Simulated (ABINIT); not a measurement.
System: CsCl-type RhAl, space group Pm-3m (No. 221), 2 atoms in the cell.

```xyz
2
Lattice="2.9773 0.0000 0.0000 0.0000 2.9773 0.0000 0.0000 0.0000 2.9773" Properties=species:S:1:pos:R:3 pbc="T T T"
Rh    1.4887    1.4887    1.4887
Al    0.0000    0.0000    0.0000
```

Computed with ABINIT 10.8.3 (patched build): SCAN, JTH PAW PBE v2.0, no spin polarisation, no spin-orbit coupling, 9×9×9 k mesh, 517 eV cutoff, Fermi-Dirac smearing of 0.05 eV.

What does the calculation give for the electronic structure? The path is Γ–X–M–Γ–R–X.

A metal: 2 bands cross the Fermi level along this path. Bands cross the Fermi level on X–M, M–Γ, Γ–R and R–X, and not on Γ–X. At X the nearest levels lie 1.73 eV below and 0.39 eV above the Fermi level.

The PAW data sets were made with another functional. The cell is at −3 GPa in this functional. The cell comes from a database of computed structures, and whether it is the stable form of this composition wasn't checked. Bands are joined in order of energy, so crossings between the computed points show as kinks or gaps.

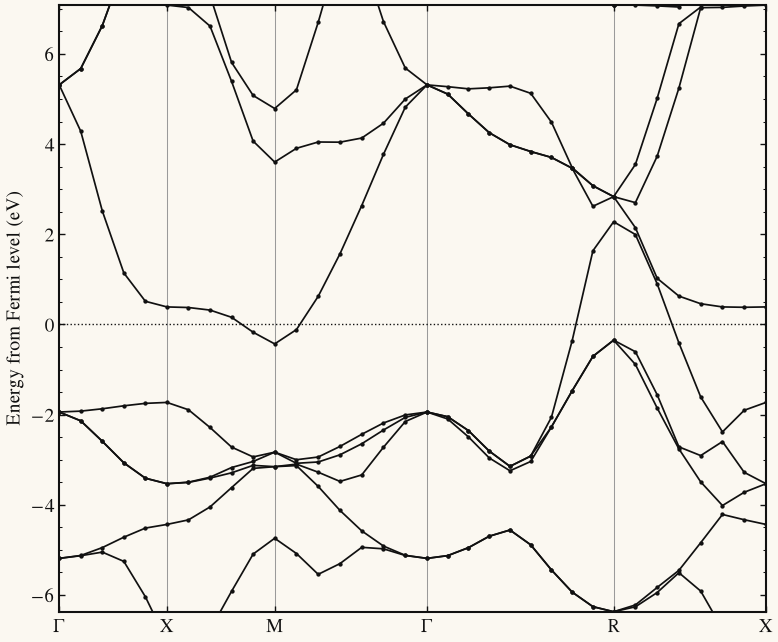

Band structure. Energies are counted from the Fermi level.

The SCAN band structure behind this (2 atoms in its input) took 78 s on one thread of Arm Neoverse V1. Command: `abinit run.abi > log 2>&1`. The host was shared with other jobs, which can slow a run.
